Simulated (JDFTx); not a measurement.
# Energy of CuI along an even scaling of the cell

System: CuI (F-43m, 2 atoms in the cell).
Method: Kohn-Sham DFT of a periodic cell, PBEsol, PseudoDojo-SR-PBEsol-0.4.1-standard, no spin polarisation (JDFTx 1.7.0 (patched build)).

The 7 runs differ only in the geometry, by an even scaling of the cell at fixed fractional positions. The structure derives from an entry of the Crystallography Open Database.

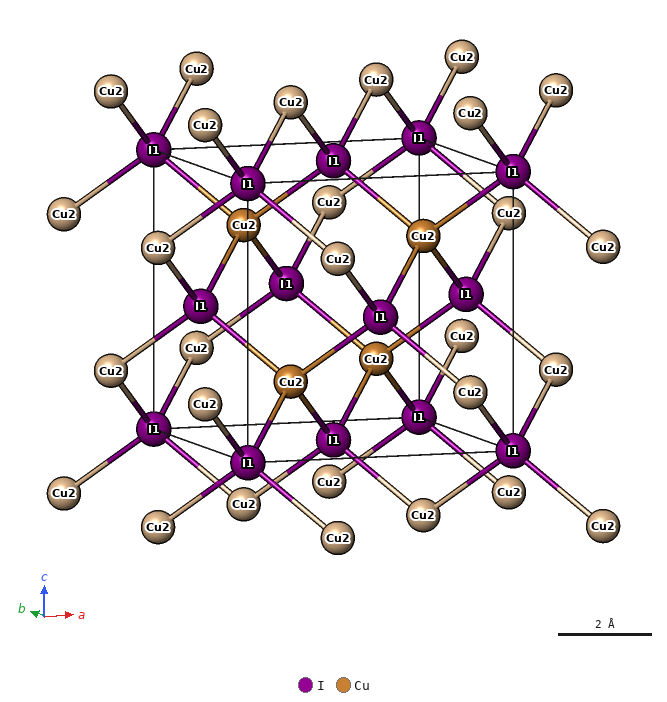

Figure 1. The structure of run 4 (ball-and-stick view of the cell 4 times as large as that of the calculation, set on its symmetry axes, seen slightly off an axis; neighbours outside the cell are drawn fainter; atoms are numbered from 1 in the order of the input). An atom can appear more than once, as a periodic image.

**Input of run 4**
```
lattice \
    0.0000000000     3.0315000000     3.0315000000 \
    3.0315000000     0.0000000000     3.0315000000 \
    3.0315000000     3.0315000000     0.0000000000
latt-scale 1.889726124626 1.889726124626 1.889726124626
coords-type Lattice
ion I      0.0000000000     0.0000000000     0.0000000000 1
ion Cu     0.7500000000     0.7500000000     0.7500000000 1

ion-species pseudo/I.upf
ion-species pseudo/Cu.upf
elec-cutoff 46 368
elec-ex-corr gga-PBEsol
kpoint-folding 8 8 8
elec-smearing Fermi 0.0018374661
elec-n-bands 19
electronic-SCF nIterations 100 energyDiffThreshold 1e-09
electronic-minimize nIterations 30 energyDiffThreshold 1e-7
forces-output-coords Cartesian

dump-name run.$VAR
dump End Ecomponents EigStats BandEigs Kpoints Forces Stress ElecDensity Dtot KEdensity
```

Command:
```bash
jdftx -c 2 -i CuI.in -o CuI.out
```

Run 3 differs from it as follows:
```diff
-    0.0000000000     3.0315000000     3.0315000000 \
-    3.0315000000     0.0000000000     3.0315000000 \
-    3.0315000000     3.0315000000     0.0000000000
+    0.0000000000     3.0111537494     3.0111537494 \
+    3.0111537494     0.0000000000     3.0111537494 \
+    3.0111537494     3.0111537494     0.0000000000
```

**Results, with one run withheld**

| run | volume per atom (Å³) | free energy per atom, from the lowest run given (meV) | pressure (GPa) | gap on the mesh (eV) |
| --- | --- | --- | --- | --- |
| 1 | 26.188 | 0.00 | 0.27 | 1.14 |
| 2 | 26.745 | 0.83 | −0.75 | 1.08 |
| 3 | 27.302 | ? | ? | ? |
| 4 | 27.859 | 11.95 | −2.41 | 0.98 |
| 5 | 28.417 | 21.47 | −3.09 | 0.93 |
| 6 | 28.974 | 33.21 | −3.68 | 0.89 |
| 7 | 29.531 | 46.89 | −4.20 | 0.85 |

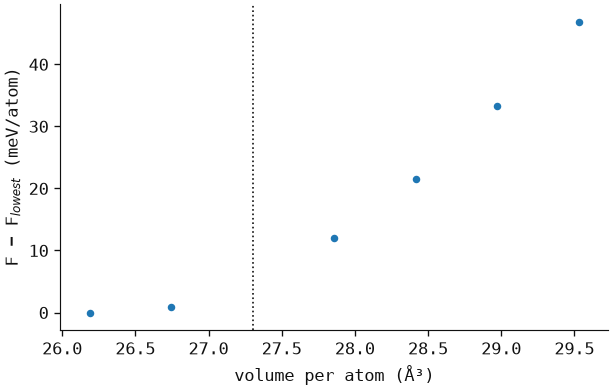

Figure 2. Free energy per atom of the runs given; the dotted line marks run 3.

What should run 3 give?

A cubic polynomial in V^(−2/3) (the Birch–Murnaghan form), fitted to the 6 runs given, misses them by at most 0.01 meV per atom. With x = V^(−2/3) − 0.10868 Å⁻², it reads F = 12.727 − 5908.3 x + 6.6388e+05 x² + 3.5161e+06 x³ (meV per atom). At run 3 it gives 4.95 meV per atom, and the run itself gives 4.95. The slope of the fit gives a pressure −dF/dV of −1.62 GPa there, and the run prints −1.63 GPa. The fit has its minimum at 26.332 Å³ per atom, where V d²F/dV² gives 49 GPa: the bulk modulus at this level, since symmetry fixes the shape and the positions. The gap on the mesh goes, without turning, from 1.14 eV in run 1 to 0.85 eV in run 7; run 3 has 1.03 eV. These are gaps of this functional on this mesh, which can miss the band edges; they aren't the measured gap.

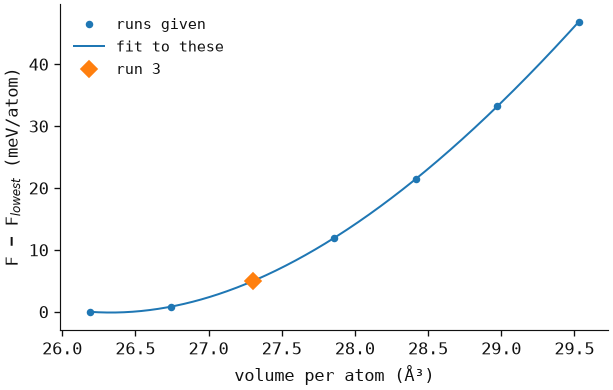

Figure 3. The fit and the withheld run.

**Some lines of the output (run 3)**
```
[...]
unit cell volume = 368.49
     Etot =     -197.1094289006580311
        F =     -197.1094289130345203
	HOMO-LUMO gap: +0.037877
	Optical gap  : +0.037877 at state 0 ( [ +0.000000 +0.000000 +0.000000 ] spin 0 )
```

Cost: 7 timed runs behind this (PBEsol equation of state; inputs of 2 atoms) needed 95 s to 3 min of wall time each (median 1.9 min), on 2 threads of Intel Xeon Platinum 8375C (Ice Lake). The hosts were shared with other jobs.
